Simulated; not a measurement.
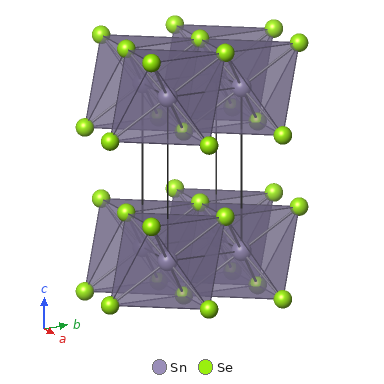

System: a slab cut from SnSe₂ (slab content Sn₂Se₂), space group P-3m1 (No. 164). The picture shows the bulk cell.

Structure:
```yaml
crystal:
  lattice:
    - [3.81931, 0.00000, 0.00000]
    - [-1.90965, 3.30762, 0.00000]
    - [0.00000, 0.00000, 6.14583]
  atoms:
    - { symbol: Sn, position: [0.00000, 0.00000, 0.00000] }
    - { symbol: Se, position: [0.33333, 0.66667, 0.25800] }
    - { symbol: Se, position: [0.66667, 0.33333, 0.74200] }
```

One of the inputs:
```
crystal:
  lattice:
    - [3.8193055657, 0.0, 0.0]
    - [-1.9096527828, 3.3076156447, 0.0]
    - [0.0, 0.0, 21.1458278254]
  atoms:
    - { symbol: Sn, position: [0.0, 0.0, 0.3546798953] }
    - { symbol: Se, position: [0.3333333333, 0.6666666667, 0.4296663622] }
    - { symbol: Se, position: [0.6666666667, 0.3333333333, 0.5703336378] }
    - { symbol: Sn, position: [0.0, 0.0, 0.6453201047] }
basis:
  ecutwfc: 420
kpoints:
  mp_grid: { grid: [9, 9, 1] }
hamiltonian:
  xc: pbesol
scf:
  occupations: { method: gaussian, width: 0.05 }
output:
  forces: true
  eigenvalues: true
  write_density: true
  write_potential: true
  elf: true
  volumetric_format: npy
relax:
  adjacent_minimum: "off"
  f_tol: 0.02
  max_steps: 60
efield:
  axis: 3
  dipole_correction: true
  ramp_width: 0.04
```

Run as:
```bash
dft run input.yaml --threads 1 --pin off --max-ram 3072MiB --backend cpu --events-out ev --progress --plain --runs-dir out
```

Calculation: spacing and rumpling of the atomic planes of a slab cut from the relaxed bulk cell along the Miller plane (conventional indices), bottom to top, after all atoms relax, plane waves with PAW datasets, Γ-centred k mesh. Level: PBEsol, no spin polarisation.

```csv
setting,value
space group in which the indices count,164
Miller index h,0
Miller index k,0
Miller index l,1
top plane,Sn
bottom plane,Sn
planes,4
surface cell,"(1, 1)"
slab thickness as cut,6.15 Å
vacuum,15 Å
surface area,12.63 Å²
surface a,3.819 Å
surface b,3.819 Å
surface angle,120 °
slab atoms,4
excess atoms,Sn1
wave cutoff,420 eV
k mesh,9×9×1
occupations,Gaussian
smearing width,0.05 eV
boundary,dipole corrected
```

Describe the result: the spacing change of each pair of planes. The cases: 1–2; 2–3; 3–4.

1–2 gives −0.017 Å, 3–4 −0.017 Å and 2–3 0.130 Å. The spacing to next, in Å, is 1.569 for 1–2, 3.105 for 2–3 and 1.569 for 3–4. The content of the two planes is Sn and Se for 1–2, Se and Se for 2–3 and Se and Sn for 3–4.

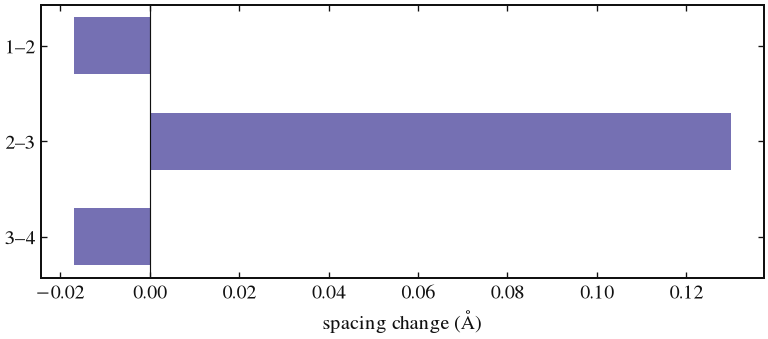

Caveats: a crossing between the sampled k points may be missed; odd k mesh can miss points on the zone edge; the slab's middle relaxes too; xc potential rough in thin density.

Wall time of the runs: PBEsol single point (2 runs, 3 to 4 atoms), 6.5 to 22 s each; PBEsol relaxation (4 atoms), 22 s; PBEsol cell relaxation (3 atoms), 25 s. They ran on one thread of Intel Xeon Platinum 8259CL (Skylake/Cascade Lake), where recorded. This isn't a like-for-like benchmark. Some hosts were shared, so the times are rough. The program was a development build.
